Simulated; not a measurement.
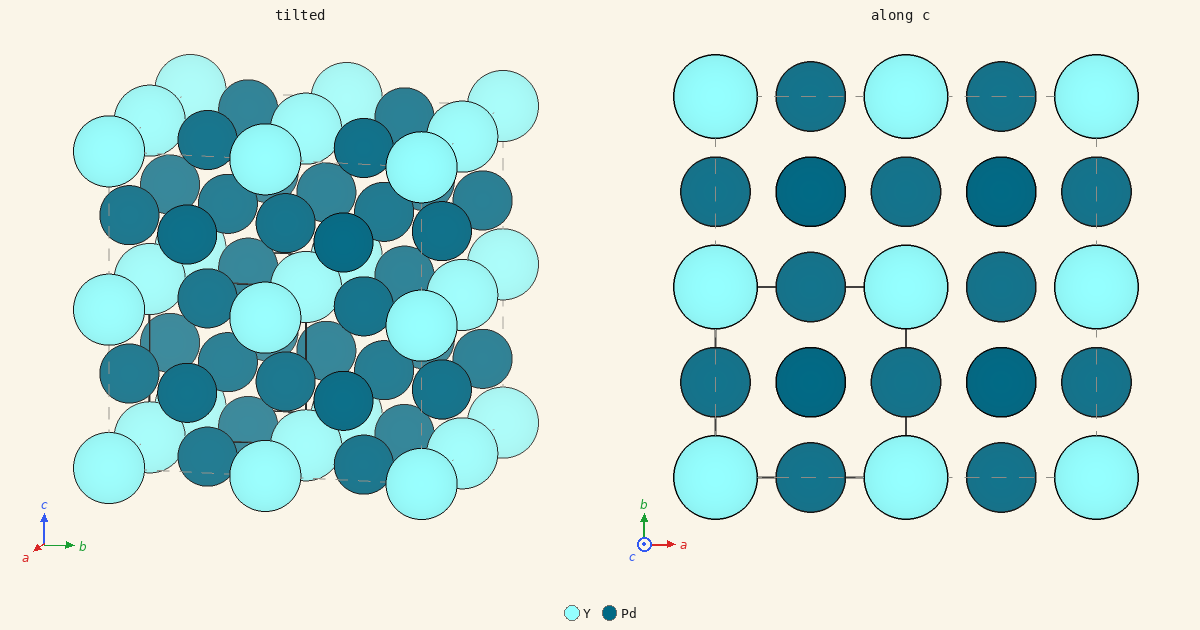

Structure drawing (spheres-only), viewed slightly off an axis and along the c axis. The structure is repeated 2×2×2 times; solid lines mark one conventional unit cell. Cell: a = 4.122 Å, b = 4.122 Å, c = 4.122 Å, α = 90.00°, β = 90.00°, γ = 90.00°.

This is YPd3. The lattice is primitive cubic and the space group Pm-3m (No. 221). This arrangement goes by the name Cu₃Au (L1₂) type. Atoms per cell: 4 (1 Y, 3 Pd). Each Y atom is coordinated by twelve Pd in a cuboctahedral arrangement at about 2.9 Å. The Pd atoms are each bonded to eight Pd and four Y in a cuboctahedral arrangement (about 2.9 Å to Pd, 2.9 Å to Y).

The starting point was a structure as deposited in the Crystallography Open Database. The cell was then strained or its atoms displaced on purpose. A calculation with the program used it as input.

At this level of theory the run's own cell isn't at rest (stretched, at -10 GPa), so its distances can differ from those at equilibrium, the more so the softer the solid.

Time and hardware: the run behind this (4 atoms in its input) took 22 s (wall time) on one thread of Arm Neoverse V1, with a peak memory of 0.64 GiB. The host was shared with other jobs. The program was a development build.
